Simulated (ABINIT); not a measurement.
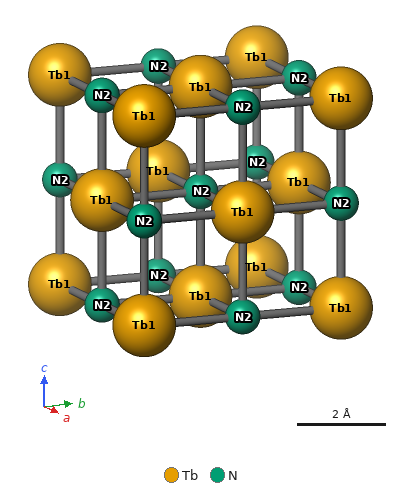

Figure 1. The structure as given in the input (ball-and-stick view of the cell 4 times as large as that of the calculation, set on its symmetry axes, seen slightly off an axis; atoms are numbered from 1 in the order of the input). Near neighbours in the crystal (not all of them lie inside the picture): Tb has 6 N at 2.44 Å; N has 6 Tb at 2.44 Å.

# Phonon calculation, with input and output: TbN (part 1 of 3)

The run: phonon calculation of TbN (Fm-3m, 2 atoms in the cell). Method and program: Kohn-Sham DFT of a periodic cell, PBEsol, JTH PAW PBE v2.0, spin-polarised (ABINIT 10.8.3).

The structure derives from an entry of the Crystallography Open Database.

### Input
```
ndtset 2

pp_dirpath "./"
pseudos "Tb.GGA_PBE-JTH.xml, N.GGA_PBE-JTH.xml"

acell 3*1.0
rprim
     0.0000000000     4.6025872993     4.6025872993
     4.6025872993     0.0000000000     4.6025872993
     4.6025872993     4.6025872993     0.0000000000
ntypat 2
znucl 65 7
natom 2
typat 1 2
chkprim 0
chksymtnons 0
tolsym 1.0e-6
xred
            0.0            0.0            0.0
            1/2            1/2            1/2

ecut 26.0
pawecutdg 48.0
pawxcdev 0
ecutsm 0.5

ngkpt 4 4 4
nshiftk 4
shiftk
     0.5000000000     0.5000000000     0.5000000000
     0.5000000000     0.0000000000     0.0000000000
     0.0000000000     0.5000000000     0.0000000000
     0.0000000000     0.0000000000     0.5000000000

ixc -116133

nband 25
occopt 3
tsmear 0.00183747

nsppol 2
spinat
     0.0000000000     0.0000000000     6.0000000000
     0.0000000000     0.0000000000     0.0000000000

nstep 80

prteig 0
prtebands 0
prtwf 0
prtden 0
prtpot 0

kptopt1 1
tolvrs1 1.0e-11
prtwf1 1
tolwfr1 1.0e-14
nbdbuf1 4
nline1 6

rfphon2 1
rfatpol2 1 2
rfdir2 1 1 1
getwfk2 1
kptopt2 2
nqpt2 1
qpt2 0.0 0.0 0.0
tolvrs2 1.0e-8
```

### File mrgddb.in
```
merged_DDB
TbN
2
runo_DS1_DDB
runo_DS2_DDB
```

### File anaddb.abi
```
ddb_filepath "merged_DDB"
output_file "anaddb.abo"
outdata_prefix "ana"
asr 1
chneut 0
dipdip 0
dieflag 0
enunit 0
eivec 1
nph1l 1
qph1l 0.0 0.0 0.0 1.0
```

Run as:
```bash
abinit run.abi > log 2>&1
mrgddb < mrgddb.in > mrgddb.log 2>&1
anaddb anaddb.abi > anaddb.log 2>&1
```

### Output
```
.Version 10.8.3 of ABINIT
 DATASET    1 : space group Fm -3 m (#225); Bravais cF (face-center cubic)
================================================================================
 Values of the parameters that define the memory need for DATASET  1.
     intxc =       0    ionmov =       0      iscf =      17    lmnmax =      32
     lnmax =       8     mgfft =      30  mpssoang =       4    mqgrid =    3001
     natom =       2  nloc_mem =       2    nspden =       2   nspinor =       1
    nsppol =       2      nsym =      48    n1xccc =       1    ntypat =       2
    occopt =       3   xclevel =       2
       mpw =        1254          nfft =       27000          nkpt =          10
 PAW method is used; the additional fine FFT grid is defined by:
   mgfftf=        45    nfftf =     91125
================================================================================
================================================================================

 DATASET    2 : space group Fm -3 m (#225); Bravais cF (face-center cubic)
================================================================================
 Values of the parameters that define the memory need for DATASET  2 (RF).
     intxc =       0      iscf =       7    lmnmax =      32     lnmax =       8
     mgfft =      30  mpssoang =       4    mqgrid =    3001     natom =       2
  nloc_mem =       2    nspden =       2   nspinor =       1    nsppol =       2
      nsym =      48    n1xccc =       1    ntypat =       2    occopt =       3
   xclevel =       2
      nfft =       27000          nkpt =         128
================================================================================
================================================================================

--------------------------------------------------------------------------------
------------- Echo of variables that govern the present computation ------------
--------------------------------------------------------------------------------
 -outvars: echo values of preprocessed input variables --------
            acell      1.0000000000E+00  1.0000000000E+00  1.0000000000E+00 Bohr
              amu      1.58925340E+02  1.40067400E+01
          chkprim           0
      chksymtnons           0
             ecut      2.60000000E+01 Hartree
           ecutsm      5.00000000E-01 Hartree
           getwfk1          0
           getwfk2          1
             iscf1         17
             iscf2          7
              ixc     -116133
           jdtset        1    2
                       outvar_i_n : Printing only first  50 k-points.
           kptopt1          1
           kptopt2          2
         kptrlatt        4   -4    4     -4    4    4     -4   -4    4
          kptrlen      3.68206984E+01
            natom           2
            nband1         25
            nband2         25
           nbdbuf1          4
           nbdbuf2          2
           ndtset           2
            ngfft          30      30      30
          ngfftdg          45      45      45
             nkpt1         10
             nkpt2        128
            nline1          6
            nline2          4
             nqpt1          0
             nqpt2          1
           nspden           2
           nsppol           2
            nstep          80
             nsym          48
           ntypat           2
                       prtocc : prtvol=0, do not print more k-points.
                       1.000000  1.000000  1.000000  1.000000  1.000000  1.000000
                       1.000000  1.000000  1.000000  1.000000  1.000000  1.000000
                       0.000000  0.000000  0.000000  0.000000  0.000000  0.000000
                       0.000000  0.000000  0.000000  0.000000  0.000000  0.000000
                       0.000000
                       1.000000  1.000000  1.000000  1.000000  1.000000  1.000000
                       1.000000  1.000000  1.000000  1.000000  1.000000  1.000000
                       0.000000  0.000000  0.000000  0.000000  0.000000  0.000000
                       0.000000  0.000000  0.000000  0.000000  0.000000  0.000000
                       0.000000
                       1.000000  1.000000  1.000000  1.000000  1.000000  1.000000
                       1.000000  1.000000  1.000000  1.000000  1.000000  1.000000
                       0.000000  0.000000  0.000000  0.000000  0.000000  0.000000
                       0.000000  0.000000  0.000000  0.000000  0.000000  0.000000
                       0.000000
                       1.000000  1.000000  1.000000  1.000000  1.000000  1.000000
                       1.000000  1.000000  1.000000  1.000000  1.000000  1.000000
                       0.000000  0.000000  0.000000  0.000000  0.000000  0.000000
                       0.000000  0.000000  0.000000  0.000000  0.000000  0.000000
                       0.000000
                       1.000000  1.000000  1.000000  1.000000  1.000000  1.000000
                       1.000000  1.000000  1.000000  1.000000  1.000000  1.000000
                       0.000000  0.000000  0.000000  0.000000  0.000000  0.000000
                       0.000000  0.000000  0.000000  0.000000  0.000000  0.000000
                       0.000000
                       1.000000  1.000000  1.000000  1.000000  1.000000  1.000000
                       1.000000  1.000000  1.000000  1.000000  1.000000  1.000000
                       0.000000  0.000000  0.000000  0.000000  0.000000  0.000000
                       0.000000  0.000000  0.000000  0.000000  0.000000  0.000000
                       0.000000
                       1.000000  1.000000  1.000000  1.000000  1.000000  1.000000
                       1.000000  1.000000  1.000000  1.000000  1.000000  1.000000
                       0.000000  0.000000  0.000000  0.000000  0.000000  0.000000
                       0.000000  0.000000  0.000000  0.000000  0.000000  0.000000
                       0.000000
                       1.000000  1.000000  1.000000  1.000000  1.000000  1.000000
                       1.000000  1.000000  1.000000  1.000000  1.000000  1.000000
                       0.000000  0.000000  0.000000  0.000000  0.000000  0.000000
                       0.000000  0.000000  0.000000  0.000000  0.000000  0.000000
                       0.000000
                       1.000000  1.000000  1.000000  1.000000  1.000000  1.000000
                       1.000000  1.000000  1.000000  1.000000  1.000000  1.000000
                       0.000000  0.000000  0.000000  0.000000  0.000000  0.000000
                       0.000000  0.000000  0.000000  0.000000  0.000000  0.000000
                       0.000000
                       1.000000  1.000000  1.000000  1.000000  1.000000  1.000000
                       1.000000  1.000000  1.000000  1.000000  1.000000  1.000000
                       0.000000  0.000000  0.000000  0.000000  0.000000  0.000000
                       0.000000  0.000000  0.000000  0.000000  0.000000  0.000000
                       0.000000
                       1.000000  1.000000  1.000000  1.000000  1.000000  1.000000
                       1.000000  1.000000  1.000000  1.000000  1.000000  1.000000
                       0.000000  0.000000  0.000000  0.000000  0.000000  0.000000
                       0.000000  0.000000  0.000000  0.000000  0.000000  0.000000
                       0.000000
                       1.000000  1.000000  1.000000  1.000000  1.000000  1.000000
                       1.000000  1.000000  1.000000  1.000000  1.000000  1.000000
                       0.000000  0.000000  0.000000  0.000000  0.000000  0.000000
                       0.000000  0.000000  0.000000  0.000000  0.000000  0.000000
                       0.000000
                       1.000000  1.000000  1.000000  1.000000  1.000000  1.000000
                       1.000000  1.000000  1.000000  1.000000  1.000000  1.000000
                       0.000000  0.000000  0.000000  0.000000  0.000000  0.000000
                       0.000000  0.000000  0.000000  0.000000  0.000000  0.000000
                       0.000000
                       1.000000  1.000000  1.000000  1.000000  1.000000  1.000000
                       1.000000  1.000000  1.000000  1.000000  1.000000  1.000000
                       0.000000  0.000000  0.000000  0.000000  0.000000  0.000000
                       0.000000  0.000000  0.000000  0.000000  0.000000  0.000000
                       0.000000
                       1.000000  1.000000  1.000000  1.000000  1.000000  1.000000
                       1.000000  1.000000  1.000000  1.000000  1.000000  1.000000
                       0.000000  0.000000  0.000000  0.000000  0.000000  0.000000
                       0.000000  0.000000  0.000000  0.000000  0.000000  0.000000
                       0.000000
                       1.000000  1.000000  1.000000  1.000000  1.000000  1.000000
                       1.000000  1.000000  1.000000  1.000000  1.000000  1.000000
                       0.000000  0.000000  0.000000  0.000000  0.000000  0.000000
                       0.000000  0.000000  0.000000  0.000000  0.000000  0.000000
                       0.000000
                       1.000000  1.000000  1.000000  1.000000  1.000000  1.000000
                       1.000000  1.000000  1.000000  1.000000  1.000000  1.000000
                       0.000000  0.000000  0.000000  0.000000  0.000000  0.000000
                       0.000000  0.000000  0.000000  0.000000  0.000000  0.000000
                       0.000000
                       1.000000  1.000000  1.000000  1.000000  1.000000  1.000000
                       1.000000  1.000000  1.000000  1.000000  1.000000  1.000000
                       0.000000  0.000000  0.000000  0.000000  0.000000  0.000000
                       0.000000  0.000000  0.000000  0.000000  0.000000  0.000000
                       0.000000
                       1.000000  1.000000  1.000000  1.000000  1.000000  1.000000
                       1.000000  1.000000  1.000000  1.000000  1.000000  1.000000
                       0.000000  0.000000  0.000000  0.000000  0.000000  0.000000
                       0.000000  0.000000  0.000000  0.000000  0.000000  0.000000
                       0.000000
                       1.000000  1.000000  1.000000  1.000000  1.000000  1.000000
                       1.000000  1.000000  1.000000  1.000000  1.000000  1.000000
                       0.000000  0.000000  0.000000  0.000000  0.000000  0.000000
                       0.000000  0.000000  0.000000  0.000000  0.000000  0.000000
                       0.000000
                       1.000000  1.000000  1.000000  1.000000  1.000000  1.000000
                       1.000000  1.000000  1.000000  1.000000  1.000000  1.000000
                       0.000000  0.000000  0.000000  0.000000  0.000000  0.000000
                       0.000000  0.000000  0.000000  0.000000  0.000000  0.000000
                       0.000000
                       1.000000  1.000000  1.000000  1.000000  1.000000  1.000000
                       1.000000  1.000000  1.000000  1.000000  1.000000  1.000000
                       0.000000  0.000000  0.000000  0.000000  0.000000  0.000000
                       0.000000  0.000000  0.000000  0.000000  0.000000  0.000000
                       0.000000
                       1.000000  1.000000  1.000000  1.000000  1.000000  1.000000
                       1.000000  1.000000  1.000000  1.000000  1.000000  1.000000
                       0.000000  0.000000  0.000000  0.000000  0.000000  0.000000
                       0.000000  0.000000  0.000000  0.000000  0.000000  0.000000
                       0.000000
                       1.000000  1.000000  1.000000  1.000000  1.000000  1.000000
                       1.000000  1.000000  1.000000  1.000000  1.000000  1.000000
                       0.000000  0.000000  0.000000  0.000000  0.000000  0.000000
                       0.000000  0.000000  0.000000  0.000000  0.000000  0.000000
                       0.000000
                       1.000000  1.000000  1.000000  1.000000  1.000000  1.000000
                       1.000000  1.000000  1.000000  1.000000  1.000000  1.000000
                       0.000000  0.000000  0.000000  0.000000  0.000000  0.000000
                       0.000000  0.000000  0.000000  0.000000  0.000000  0.000000
                       0.000000
                       1.000000  1.000000  1.000000  1.000000  1.000000  1.000000
                       1.000000  1.000000  1.000000  1.000000  1.000000  1.000000
                       0.000000  0.000000  0.000000  0.000000  0.000000  0.000000
                       0.000000  0.000000  0.000000  0.000000  0.000000  0.000000
                       0.000000
                       1.000000  1.000000  1.000000  1.000000  1.000000  1.000000
                       1.000000  1.000000  1.000000  1.000000  1.000000  1.000000
                       0.000000  0.000000  0.000000  0.000000  0.000000  0.000000
                       0.000000  0.000000  0.000000  0.000000  0.000000  0.000000
                       0.000000
                       1.000000  1.000000  1.000000  1.000000  1.000000  1.000000
                       1.000000  1.000000  1.000000  1.000000  1.000000  1.000000
                       0.000000  0.000000  0.000000  0.000000  0.000000  0.000000
                       0.000000  0.000000  0.000000  0.000000  0.000000  0.000000
                       0.000000
                       1.000000  1.000000  1.000000  1.000000  1.000000  1.000000
                       1.000000  1.000000  1.000000  1.000000  1.000000  1.000000
                       0.000000  0.000000  0.000000  0.000000  0.000000  0.000000
                       0.000000  0.000000  0.000000  0.000000  0.000000  0.000000
                       0.000000
                       1.000000  1.000000  1.000000  1.000000  1.000000  1.000000
                       1.000000  1.000000  1.000000  1.000000  1.000000  1.000000
                       0.000000  0.000000  0.000000  0.000000  0.000000  0.000000
                       0.000000  0.000000  0.000000  0.000000  0.000000  0.000000
                       0.000000
                       1.000000  1.000000  1.000000  1.000000  1.000000  1.000000
                       1.000000  1.000000  1.000000  1.000000  1.000000  1.000000
                       0.000000  0.000000  0.000000  0.000000  0.000000  0.000000
                       0.000000  0.000000  0.000000  0.000000  0.000000  0.000000
                       0.000000
                       1.000000  1.000000  1.000000  1.000000  1.000000  1.000000
                       1.000000  1.000000  1.000000  1.000000  1.000000  1.000000
                       0.000000  0.000000  0.000000  0.000000  0.000000  0.000000
                       0.000000  0.000000  0.000000  0.000000  0.000000  0.000000
                       0.000000
                       1.000000  1.000000  1.000000  1.000000  1.000000  1.000000
                       1.000000  1.000000  1.000000  1.000000  1.000000  1.000000
                       0.000000  0.000000  0.000000  0.000000  0.000000  0.000000
                       0.000000  0.000000  0.000000  0.000000  0.000000  0.000000
                       0.000000
                       1.000000  1.000000  1.000000  1.000000  1.000000  1.000000
                       1.000000  1.000000  1.000000  1.000000  1.000000  1.000000
                       0.000000  0.000000  0.000000  0.000000  0.000000  0.000000
                       0.000000  0.000000  0.000000  0.000000  0.000000  0.000000
                       0.000000
                       1.000000  1.000000  1.000000  1.000000  1.000000  1.000000
                       1.000000  1.000000  1.000000  1.000000  1.000000  1.000000
                       0.000000  0.000000  0.000000  0.000000  0.000000  0.000000
                       0.000000  0.000000  0.000000  0.000000  0.000000  0.000000
                       0.000000
                       1.000000  1.000000  1.000000  1.000000  1.000000  1.000000
                       1.000000  1.000000  1.000000  1.000000  1.000000  1.000000
```

Cost: the PBEsol phonon run behind this took 17 min (wall time) on one thread of Intel Xeon Platinum 8375C (Ice Lake). The host was shared, so the time is rough.
